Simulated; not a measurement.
Input of the run:

```
crystal:
  lattice:
    - [3.8092991866, 0.0, 0.0]
    - [0.0, 4.9364629936, 0.0]
    - [0.0, 0.0, 3.8066798831]
  atoms:
    - { symbol: Sn, position: [0.0, 0.2323679452, 0.375] }
    - { symbol: Sn, position: [0.5, 0.7676320548, -0.125] }
    - { symbol: O, position: [0.0, 0.9998745138, 0.875] }
    - { symbol: O, position: [0.5, 0.0001254862, 0.375] }
basis:
  ecutwfc: 500
kpoints:
  mp_grid: { grid: [10, 8, 10] }
  band_path:
    path:
      - [[0.0, 0.0, 0.0], [0.0, 0.0, 0.5], [0.5, 0.0, 0.5], [0.5, 0.0, 0.0], [0.0, 0.0, 0.0], [0.0, 0.5, 0.0], [0.0, 0.5, 0.5], [0.5, 0.5, 0.5], [0.5, 0.5, 0.0], [0.0, 0.5, 0.0]]
      - [[0.0, 0.0, 0.5], [0.0, 0.5, 0.5]]
      - [[0.5, 0.0, 0.0], [0.5, 0.5, 0.0]]
      - [[0.5, 0.0, 0.5], [0.5, 0.5, 0.5]]
    npoints: 14
hamiltonian:
  xc: r2scan
scf:
  occupations: { method: gaussian, width: 0.02 }
  n_extra_bands: 10
output:
  forces: true
  stress: true
  eigenvalues: true
  populations: true
  dos: { projected: true, de: 0.02, nscf_kmesh: { grid: [15, 12, 15] } }
  bader: true
  write_density: true
  write_potential: true
  elf: true
  volumetric_format: npy
```

Launched with:
```bash
dft run input.yaml --threads 1 --pin off --max-ram 2560MiB --backend cpu --events-out ev --progress --plain --runs-dir out
```

What will the band structure and density of states look like? The path is Γ–X–S–Y–Γ–Z–U–R–T–Z|X–U|Y–T|S–R.

The bands leave a gap. The gap along this path is 0.36 eV and indirect, from the valence-band top at Γ to the conduction-band bottom at S; the smallest direct gap is 2.36 eV, between Γ and Z. The top valence level at Γ is a single band, not degenerate (spin aside). The direct gaps are 4.69 eV at U, 5.35 eV at R and 4.54 eV at Z. By projected weight, the top eV of the valence band is Sn (60 %) and O (40 %); the bottom eV of the conduction band is Sn (80 %) and O (20 %).

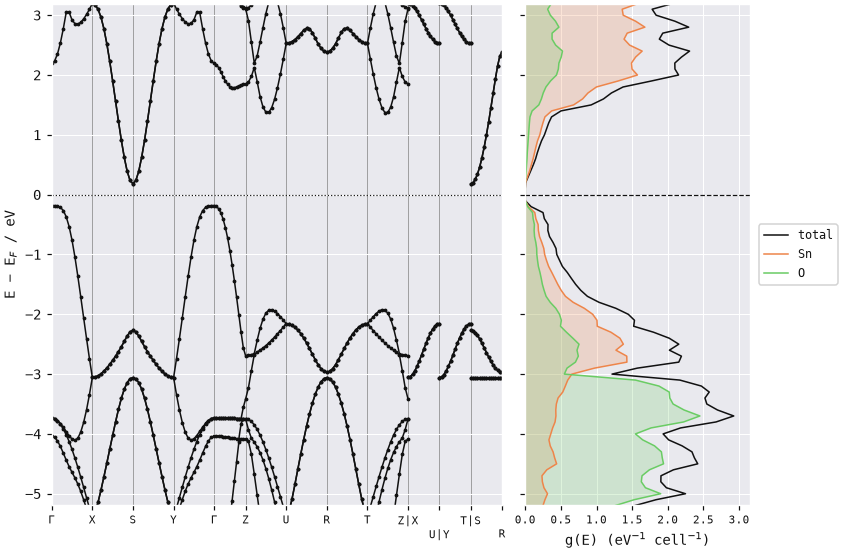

Band structure and density of states. Energies are counted from the Fermi level. The partial curves are projected on Löwdin-orthogonalised atomic shells.

Time and hardware: the r2SCAN single point behind this (4 atoms in its input) took 3.5 min on one thread of Intel Xeon Platinum 8259CL (Skylake/Cascade Lake), with a peak memory of 1.1 GiB. The host was shared, and the program was a development build.
